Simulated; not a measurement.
**Run report: Ta$_{36}$CuN$_{18}$ (charge +1), single-point calculation (part 2 of 2)**

Ta$_{36}$CuN$_{18}$ (defect cell, 55 atoms in the cell, total charge +1); DFT PBE, scalar-relativistic, plane waves, PAW, spin-polarised; cutoff 420 eV, 3×3×1 k-mesh, Gaussian smearing of 0.05 eV, collinear spins. The structure derives from a Materials Project entry.

Output, continued:
```
  k-point 1 ↑: bands = ["-94.1640", "-51.5820", "-51.5378", "-51.5366", "-48.2172", "-48.2082", "-48.1952", "-48.1915", "-48.1891", "-48.1866", ... 137 levels left out ..., "-14.2477", "2.5570", "3.0250", "3.2667", "3.3697", "3.4364", "3.4379", "3.4505", "3.4845", "3.5273", "3.5357", "3.6397", "3.7184", "3.7297", "3.8246", "3.8579", "3.8977", "3.9459", "4.2689", "11.5761", "11.6672", "11.8413", "11.8865", "11.8974", "11.9582", "11.9846", "12.0722", "12.1663", "12.2126",
      "12.3005", "12.3848", "12.4209", "12.4301", "12.4395", "12.5585", "12.6091", "12.6371", "12.8039", "12.9032", "12.9615", "13.0267", "13.0515", "13.1021", "13.1184", "13.3227", "13.3570", "13.4209", "13.4466", "13.4833", "13.5458", "13.5766", "13.5949", "13.6615", "13.7073", "13.7219", "13.7504", "13.9080", "13.9421", "14.0183", "14.0771", "14.0863", "14.1300", "14.1579", "14.2546", "14.3023", "14.3671", "14.4190", "14.4637", "14.5078",
      "14.5490", "14.5800", "14.5950", "14.6350", "14.7250", "14.9673", "14.9811", "15.0778", "15.0890", "15.3708", "15.7280", "15.8605", "16.1628", "16.2830", "16.3149", "16.3906", "16.4088", "16.6128", "16.6628", "16.7526", "16.8318", "16.9869", "17.0095", "17.0944", "17.1484", "17.1908", "17.2129", "17.2298", "17.2456", "17.3175", "17.3317", "17.3872", "17.4162", "17.4495", "17.5368", "17.6008", "17.6192", "17.6924", "17.8346", "17.8491",
      "17.8946", "17.9560", "18.0170", "18.0908", "18.1244", "18.1733", "18.2216", "18.2247", "18.2452", "18.2572", "18.3033", "18.3692", "18.4672", "18.5620", "18.5803", "18.6291", "18.6733", "18.7113", "18.7541", "18.8879", "18.9337", "18.9907", "19.0530", "19.0812", "19.1444", "19.2548", "19.4948", "19.5848", "19.8057", "19.8940", "19.9759", "20.1086", "20.2472", "20.3331", "20.3607", "20.4032", "20.4398", "20.4962", "20.5764", "20.6284",
      "20.7159", "20.8174", "20.8995", "21.0474", "21.0989", "21.1173", "21.1807", "21.2262", "21.2601", "21.3151", "21.3563", "21.4547", "21.4785", "21.5799", "21.7669", "21.7834", "22.0401", "22.0547", "22.1337", "22.2163", "22.2206", "22.2480", "22.3185", "22.3582", "22.4831", "22.4925", "22.5120", "22.6234", "22.6992", "22.7140", "22.7602", "22.8199", "22.8262", "22.8461", "22.8831", "22.9394", "22.9923", "23.0141", "23.0608", "23.1034",
      "23.1421", "23.2144", "23.2559", "23.3084", "23.3578", "23.4274", "23.4526", "23.4614", "23.5115", "23.5228", "23.6188"]
  k-point 2 ↑: bands = ["-94.1640", "-51.5820", "-51.5378", "-51.5366", "-48.2172", "-48.2083", "-48.1948", "-48.1919", "-48.1885", "-48.1873", ... 137 levels left out ..., "-14.2477", "2.5570", "3.0250", "3.2670", "3.3697", "3.4363", "3.4379", "3.4505", "3.4843", "3.5273", "3.5358", "3.6398", "3.7184", "3.7296", "3.8248", "3.8579", "3.8973", "3.9461", "4.2689", "11.5761", "11.6675", "11.8412", "11.8864", "11.8976", "11.9578", "11.9847", "12.0723", "12.1661", "12.2128",
      "12.3002", "12.3848", "12.4211", "12.4299", "12.4395", "12.5584", "12.6090", "12.6371", "12.8040", "12.9030", "12.9617", "13.0270", "13.0514", "13.1024", "13.1190", "13.3223", "13.3570", "13.4213", "13.4464", "13.4835", "13.5459", "13.5767", "13.5944", "13.6614", "13.7069", "13.7218", "13.7503", "13.9082", "13.9419", "14.0190", "14.0774", "14.0864", "14.1300", "14.1575", "14.2546", "14.3024", "14.3667", "14.4191", "14.4637", "14.5073",
      "14.5489", "14.5797", "14.5953", "14.6356", "14.7255", "14.9672", "14.9810", "15.0782", "15.0888", "15.3705", "15.7280", "15.8610", "16.1626", "16.2829", "16.3147", "16.3894", "16.4101", "16.6129", "16.6622", "16.7521", "16.8325", "16.9865", "17.0097", "17.0948", "17.1480", "17.1906", "17.2126", "17.2295", "17.2462", "17.3185", "17.3314", "17.3874", "17.4163", "17.4495", "17.5368", "17.6009", "17.6186", "17.6923", "17.8346", "17.8503",
      "17.8945", "17.9566", "18.0162", "18.0910", "18.1245", "18.1737", "18.2208", "18.2246", "18.2458", "18.2572", "18.3028", "18.3696", "18.4686", "18.5622", "18.5799", "18.6283", "18.6724", "18.7117", "18.7544", "18.8872", "18.9329", "18.9894", "19.0531", "19.0803", "19.1437", "19.2545", "19.4968", "19.5860", "19.8060", "19.8932", "19.9759", "20.1088", "20.2462", "20.3335", "20.3608", "20.4032", "20.4397", "20.4963", "20.5766", "20.6279",
      "20.7153", "20.8182", "20.8996", "21.0477", "21.0994", "21.1165", "21.1809", "21.2261", "21.2603", "21.3155", "21.3562", "21.4540", "21.4792", "21.5798", "21.7669", "21.7834", "22.0407", "22.0538", "22.1337", "22.2162", "22.2197", "22.2472", "22.3194", "22.3576", "22.4834", "22.4924", "22.5119", "22.6243", "22.6998", "22.7141", "22.7600", "22.8193", "22.8271", "22.8456", "22.8838", "22.9388", "22.9917", "23.0149", "23.0615", "23.1030",
      "23.1420", "23.2152", "23.2552", "23.3076", "23.3577", "23.4268", "23.4532", "23.4606", "23.5116", "23.5228", "23.6194"]
  k-point 4 ↓: bands = ["-94.1640", "-51.5820", "-51.5378", "-51.5366", "-48.2172", "-48.2083", "-48.1945", "-48.1920", "-48.1886", "-48.1875", ... 137 levels left out ..., "-14.2477", "2.5570", "3.0251", "3.2669", "3.3696", "3.4366", "3.4378", "3.4504", "3.4847", "3.5270", "3.5355", "3.6401", "3.7181", "3.7295", "3.8253", "3.8579", "3.8974", "3.9459", "4.2689", "11.5759", "11.6676", "11.8413", "11.8863", "11.8976", "11.9576", "11.9848", "12.0723", "12.1660", "12.2130",
      "12.3004", "12.3851", "12.4213", "12.4293", "12.4396", "12.5586", "12.6085", "12.6371", "12.8040", "12.9031", "12.9620", "13.0275", "13.0513", "13.1022", "13.1189", "13.3222", "13.3569", "13.4212", "13.4461", "13.4836", "13.5455", "13.5760", "13.5947", "13.6613", "13.7071", "13.7222", "13.7502", "13.9080", "13.9421", "14.0189", "14.0775", "14.0862", "14.1297", "14.1575", "14.2548", "14.3025", "14.3669", "14.4189", "14.4638", "14.5075",
      "14.5492", "14.5796", "14.5954", "14.6354", "14.7254", "14.9676", "14.9805", "15.0782", "15.0888", "15.3706", "15.7280", "15.8608", "16.1630", "16.2827", "16.3147", "16.3894", "16.4099", "16.6129", "16.6621", "16.7521", "16.8322", "16.9863", "17.0100", "17.0945", "17.1480", "17.1907", "17.2125", "17.2298", "17.2465", "17.3187", "17.3312", "17.3874", "17.4164", "17.4494", "17.5366", "17.6013", "17.6186", "17.6923", "17.8348", "17.8501",
      "17.8943", "17.9565", "18.0161", "18.0909", "18.1245", "18.1738", "18.2209", "18.2244", "18.2463", "18.2576", "18.3032", "18.3697", "18.4688", "18.5625", "18.5797", "18.6283", "18.6725", "18.7111", "18.7540", "18.8869", "18.9325", "18.9896", "19.0532", "19.0807", "19.1432", "19.2546", "19.4977", "19.5858", "19.8052", "19.8927", "19.9754", "20.1089", "20.2458", "20.3330", "20.3603", "20.4041", "20.4397", "20.4966", "20.5770", "20.6285",
      "20.7153", "20.8185", "20.9001", "21.0477", "21.0988", "21.1161", "21.1815", "21.2260", "21.2610", "21.3164", "21.3561", "21.4536", "21.4783", "21.5801", "21.7683", "21.7829", "22.0407", "22.0542", "22.1337", "22.2154", "22.2194", "22.2476", "22.3192", "22.3576", "22.4826", "22.4928", "22.5128", "22.6234", "22.6999", "22.7144", "22.7603", "22.8194", "22.8273", "22.8460", "22.8833", "22.9389", "22.9918", "23.0146", "23.0611", "23.1027",
      "23.1413", "23.2143", "23.2556", "23.3079", "23.3577", "23.4271", "23.4535", "23.4609", "23.5116", "23.5229", "23.6191"]
--- Löwdin populations: 55 sites ---
  site symbol       q [e]    m [muB]
     0     Ta     12.6397    -0.0000
     1     Ta     12.5444    -0.0000
     2     Ta     12.5650     0.0000
     3     Ta     12.5523     0.0000
     4     Ta     12.5429     0.0000
     5     Ta     12.5573     0.0000
     6     Ta     12.5651    -0.0000
     7     Ta     12.5523     0.0000
     8     Ta     12.5422     0.0000
     9     Ta     12.5571    -0.0000
    10     Ta     12.6389     0.0000
    11     Ta     12.5443     0.0000
    12     Ta     12.6395    -0.0000
    13     Ta     12.5444     0.0000
    14     Ta     12.5650    -0.0000
    15     Ta     12.5523     0.0000
    16     Ta     12.5426     0.0000
    17     Ta     12.5573     0.0000
    18     Ta     12.5571    -0.0000
    19     Ta     12.5424     0.0000
    20     Ta     12.5524     0.0000
    21     Ta     12.5650    -0.0000
    22     Ta     12.5443     0.0000
    23     Ta     12.6393     0.0000
    24     Ta     12.5574     0.0000
    25     Ta     12.5426     0.0000
    26     Ta     12.5524     0.0000
    27     Ta     12.5651    -0.0000
    28     Ta     12.5443    -0.0000
    29     Ta     12.6390    -0.0000
    30     Ta     12.5443     0.0000
    31     Ta     12.6398    -0.0000
    32     Ta     12.5573     0.0000
    33     Ta     12.5427     0.0000
    34     Ta     12.5522    -0.0000
    35     Ta     12.5649    -0.0000
    36      N      5.6388    -0.0000
    37      N      5.6388    -0.0000
    38      N      5.6391    -0.0000
    39      N      5.6389    -0.0000
    40      N      5.6387    -0.0000
    41      N      5.6389    -0.0000
    42      N      5.6558    -0.0000
    43      N      5.6556    -0.0000
    44      N      5.6369     0.0000
    45      N      5.6428    -0.0000
    46      N      5.6429    -0.0000
    47      N      5.6369    -0.0000
    48      N      5.5924    -0.0000
    49      N      5.5961    -0.0000
    50      N      5.5923    -0.0000
    51      N      5.5962     0.0000
    52      N      5.5923    -0.0000
    53      N      5.5962    -0.0000
    54     Cu     18.4559     0.0000
  spilling = 0.006718 (of n_electrons = 576.000000)
--- Bader charges: 55 sites ---
  site symbol  charge [e]  shift [e]    m [muB]
     0     Ta      1.0679     0.0002     0.0000
     1     Ta      0.9535     0.0000     0.0000
     2     Ta      0.9141     0.0001     0.0000
     3     Ta      0.9469     0.0001     0.0000
     4     Ta      0.9198     0.0002     0.0000
     5     Ta      0.9130     0.0001     0.0000
     6     Ta      0.9135     0.0001     0.0000
     7     Ta      0.9472     0.0001     0.0000
     8     Ta      0.9218     0.0002     0.0000
     9     Ta      0.9138     0.0001     0.0000
    10     Ta      1.0690     0.0002     0.0000
    11     Ta      0.9537     0.0000     0.0000
    12     Ta      1.0688     0.0002     0.0000
    13     Ta      0.9530     0.0000     0.0000
    14     Ta      0.9145     0.0001     0.0000
    15     Ta      0.9469     0.0001     0.0000
    16     Ta      0.9207     0.0002     0.0000
    17     Ta      0.9132     0.0001     0.0000
    18     Ta      0.9135     0.0001     0.0000
    19     Ta      0.9212     0.0002     0.0000
    20     Ta      0.9470     0.0001     0.0000
    21     Ta      0.9142     0.0001     0.0000
    22     Ta      0.9535     0.0000     0.0000
    23     Ta      1.0692     0.0002     0.0000
    24     Ta      0.9127     0.0001     0.0000
    25     Ta      0.9206     0.0002     0.0000
    26     Ta      0.9467     0.0001     0.0000
    27     Ta      0.9139     0.0001     0.0000
    28     Ta      0.9537     0.0000     0.0000
    29     Ta      1.0688     0.0002     0.0000
    30     Ta      0.9532     0.0000     0.0000
    31     Ta      1.0679     0.0002     0.0000
    32     Ta      0.9132     0.0001     0.0000
    33     Ta      0.9205     0.0002     0.0000
    34     Ta      0.9471     0.0001     0.0000
    35     Ta      0.9142     0.0001     0.0000
    36      N     -1.7907     0.0002     0.0000
    37      N     -1.7907     0.0002     0.0000
    38      N     -1.7906     0.0003     0.0000
    39      N     -1.7906     0.0002     0.0000
    40      N     -1.7907     0.0002     0.0000
    41      N     -1.7908     0.0002     0.0000
    42      N     -1.7183     0.0012     0.0000
    43      N     -1.7184     0.0012     0.0000
    44      N     -1.7747     0.0005     0.0000
    45      N     -1.7887     0.0006     0.0000
    46      N     -1.7887     0.0006     0.0000
    47      N     -1.7747     0.0005     0.0000
    48      N     -1.8201     0.0007     0.0000
    49      N     -1.8137     0.0005     0.0000
    50      N     -1.8200     0.0007     0.0000
    51      N     -1.8134     0.0005     0.0000
    52      N     -1.8200     0.0007     0.0000
    53      N     -1.8135     0.0005     0.0000
    54     Cu     -1.0940     0.0002     0.0000
  estimated error of the sums over rays = 9.9e-4 e
```

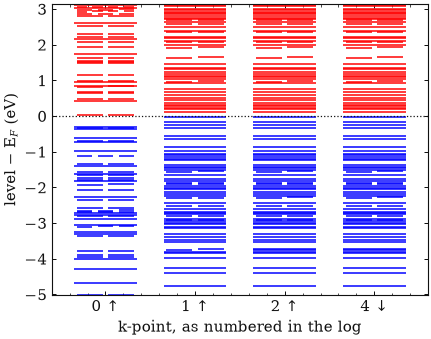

Figure 1. Kohn–Sham levels near the Fermi level (dotted) at the few k-points that the log prints; levels within 0.02 eV of each other stand side by side. The system is metallic on the full mesh.

The run was set up as follows.

Input file:
```yaml
crystal:
  lattice:
    - [7.944858, 4.586966, 0.0]
    - [-7.944858, 4.586966, 0.0]
    - [0.0, 0.0, 9.878365]
  atoms:
    - { symbol: Ta, position: [0.1270880252, 0.5541126302, 0.3621730441], spin: 0.2 }
    - { symbol: Ta, position: [0.1121978819, 0.5550931667, 0.8780993] }
    - { symbol: Ta, position: [0.4436660494, 0.2215877468, 0.3764280134] }
    - { symbol: Ta, position: [0.4460674637, 0.2230083074, 0.8757465892] }
    - { symbol: Ta, position: [0.7780520772, 0.8891915765, 0.3776953961] }
    - { symbol: Ta, position: [0.7780729594, 0.8911911039, 0.8789094374] }
    - { symbol: Ta, position: [0.1109569649, 0.2225965391, 0.3764500444] }
    - { symbol: Ta, position: [0.1099616052, 0.2200204638, 0.8757186323] }
    - { symbol: Ta, position: [0.4441222213, 0.8882232849, 0.3777825566] }
    - { symbol: Ta, position: [0.4462097664, 0.8880978944, 0.8789255132] }
    - { symbol: Ta, position: [0.7603029285, 0.5393806153, 0.3623297535], spin: 0.2 }
    - { symbol: Ta, position: [0.7758117948, 0.5539204985, 0.8781023419] }
    - { symbol: Ta, position: [0.1117947381, 0.9059016169, 0.3622065978], spin: 0.2 }
    - { symbol: Ta, position: [0.1109493841, 0.8901493923, 0.8781408867] }
    - { symbol: Ta, position: [0.4446910109, 0.5552941881, 0.3763751727] }
    - { symbol: Ta, position: [0.443022264, 0.5561210984, 0.8757258098] }
    - { symbol: Ta, position: [0.7770243946, 0.2221030262, 0.3777390038] }
    - { symbol: Ta, position: [0.7749222972, 0.2200524717, 0.8789009289] }
    - { symbol: Ta, position: [0.2213880557, 0.11291278, 0.1210260906] }
    - { symbol: Ta, position: [0.2214193791, 0.1107291817, 0.6221828623] }
    - { symbol: Ta, position: [0.5533653041, 0.7767115567, 0.1242110087] }
    - { symbol: Ta, position: [0.5558324162, 0.7775844486, 0.6234980946] }
    - { symbol: Ta, position: [0.8873132539, 0.442630459, 0.1217995327] }
    - { symbol: Ta, position: [0.8724740715, 0.4269815909, 0.6377798507], spin: 0.2 }
    - { symbol: Ta, position: [0.2245651701, 0.4448541534, 0.1210052974] }
    - { symbol: Ta, position: [0.2224214435, 0.4447379844, 0.6221917325] }
    - { symbol: Ta, position: [0.5564006227, 0.1128497, 0.1242124292] }
    - { symbol: Ta, position: [0.5548380917, 0.1103526185, 0.6235278263] }
    - { symbol: Ta, position: [0.8883574607, 0.7789157918, 0.1218190946] }
    - { symbol: Ta, position: [0.8873686905, 0.7934955636, 0.6375301944], spin: 0.2 }
    - { symbol: Ta, position: [0.2235496649, 0.7777728586, 0.1218114971] }
    - { symbol: Ta, position: [0.2393027107, 0.7786100164, 0.6378138073], spin: 0.2 }
    - { symbol: Ta, position: [0.5533141348, 0.4416323699, 0.1210205134] }
    - { symbol: Ta, position: [0.5552502024, 0.4436739082, 0.6222210395] }
    - { symbol: Ta, position: [0.8894785697, 0.1098001329, 0.1242049561] }
    - { symbol: Ta, position: [0.8885522877, 0.1113277462, 0.6235179208] }
    - { symbol: "N", position: [-0.0009071264, 0.3301680378, 0.2466247993] }
    - { symbol: "N", position: [0.0003916916, 0.3308437064, 0.7532847507] }
    - { symbol: "N", position: [0.3359084481, 0.0020193157, 0.2467074481] }
    - { symbol: "N", position: [0.3352782595, 0.0026159307, 0.7532820136] }
    - { symbol: "N", position: [0.6641509167, 0.6670966849, 0.246629801] }
    - { symbol: "N", position: [0.6634689124, 0.6657934905, 0.753289183] }
    - { symbol: "N", position: [-0.0003227436, 0.6664231218, 0.2425600257] }
    - { symbol: "N", position: [-0.0003658209, 0.6663450337, 0.7573829028] }
    - { symbol: "N", position: [0.3330875339, 0.3331182961, 0.2483063462] }
    - { symbol: "N", position: [0.3330256823, 0.3329986921, 0.7484979204] }
    - { symbol: "N", position: [0.6663431529, -0.0002215199, 0.2514615992] }
    - { symbol: "N", position: [0.6664037579, -0.0002319915, 0.7516165847] }
    - { symbol: "N", position: [-0.0002637395, 0.0002998745, -1.5754e-05] }
    - { symbol: "N", position: [-0.0002686992, 0.0015144231, 0.4999912408] }
    - { symbol: "N", position: [0.3336213748, 0.6664919729, -6.40922e-05] }
    - { symbol: "N", position: [0.3348622133, 0.6664751102, 0.4999159158] }
    - { symbol: "N", position: [0.6659021537, 0.332634642, -1.8479e-05] }
    - { symbol: "N", position: [0.6646765734, 0.3313932867, 0.5000069577] }
    - { symbol: Cu, position: [5.99645e-05, 0.6664120913, 0.4999459871], spin: 0.2 }
magnetization:
  spin_polarized: true
total_charge: 1
basis:
  ecutwfc: 420
  fft_grid_basis: typed
kpoints:
  mp_grid: { grid: [3, 3, 1] }
hamiltonian:
  xc: pbe
  pseudopotentials: { kind: paw }
scf:
  occupations: { method: gaussian, width: 0.05 }
output:
  forces: true
  stress: false
  eigenvalues: true
  bader: true
  write_density: true
  volumetric_format: npy
  populations: true
```

Run as:
```bash
dft run input.yaml --threads 8 --pin off --max-ram 16384MiB --backend cpu --events-out ev --progress --plain --runs-dir out
```

Results in brief:

```json
{"quantity": "outcome", "value": "converged"}
{"quantity": "electrons treated", "value": "576"}
{"quantity": "free energy", "value": "−371162.7051 eV"}
{"quantity": "Fermi energy", "value": "20.131 eV"}
{"quantity": "gap on the k-point mesh", "value": "none (metallic)"}
{"quantity": "net moment of the cell", "value": "0.00 μB"}
{"quantity": "integrated absolute moment", "value": "0.00 μB"}
{"quantity": "largest force (length of the vector)", "value": "0.049 eV/Å"}
{"quantity": "hardware", "value": "8 threads of Arm Neoverse N1, 98 GiB of memory available, shared host"}
{"quantity": "wall time", "value": "8.2 min (CPU time 63 min)"}
{"quantity": "peak memory", "value": "8.9 GiB"}
```

Remarks:

The program warns: starting moments were lost or changed. The cell is charged and computed with a neutralising background, so its energy and pressure depend on the cell and aren't those of a real crystal. Spin–orbit coupling is left out, which matters for Ta. The k-point mesh may be coarse for a cell of this size, so the results may not be converged.
